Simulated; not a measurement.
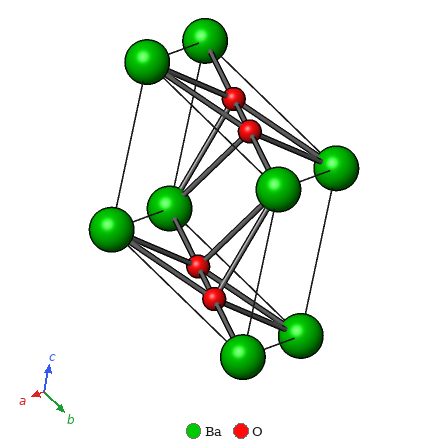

System: BaO₂, space group I4/mmm (No. 139). The picture shows the cell.

The given structure:
```yaml
crystal:
  lattice:
    - [-1.90080, 1.90080, 3.38930]
    - [1.90080, -1.90080, 3.38930]
    - [1.90080, 1.90080, -3.38930]
  atoms:
    - { symbol: Ba, position: [0.00000, 0.00000, 0.00000] }
    - { symbol: O, position: [0.60930, 0.60930, 0.00000] }
    - { symbol: O, position: [0.39070, 0.39070, 0.00000] }
```

Method: plane-wave DFT, no spin polarisation; elastic constants in Voigt order on the axes of the given cell. Level: PBE.

```tsv
setting	value
k mesh	7×7×7
occupations	fixed
potentials	built-in PAW
wave cutoff	420 eV
density cutoff	1680 eV
program settings	xc grid level 2, xc grid task forces
```

Describe the result: the Young's modulus as a function of direction in the xy, xz and yz planes.

Over all directions E runs from 82 to 139 GPa, a ratio of 1.69. E is 99 GPa along x, 99 GPa along y and 139 GPa along z, and 91 GPa along the body diagonal x + y + z. The Hill averages are K = 82 GPa and G = 39 GPa; K/G = 2.09.

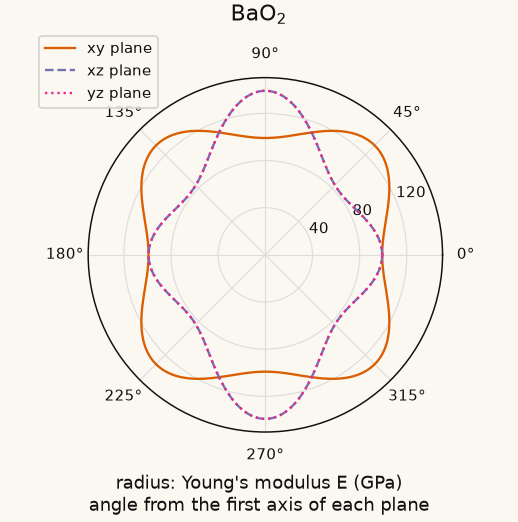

Time and hardware: a run of the PBE elastic-constant calculation behind this (3 atoms in its input) took 58 s on one thread of Intel Xeon at 2.3 GHz, with a peak memory of 0.41 GiB. Command: `dft run input.yaml --threads 1 --pin off --max-ram 3584MiB --backend cpu --events-out ev --progress --plain --runs-dir out`. The host was shared, and the program was a development build.
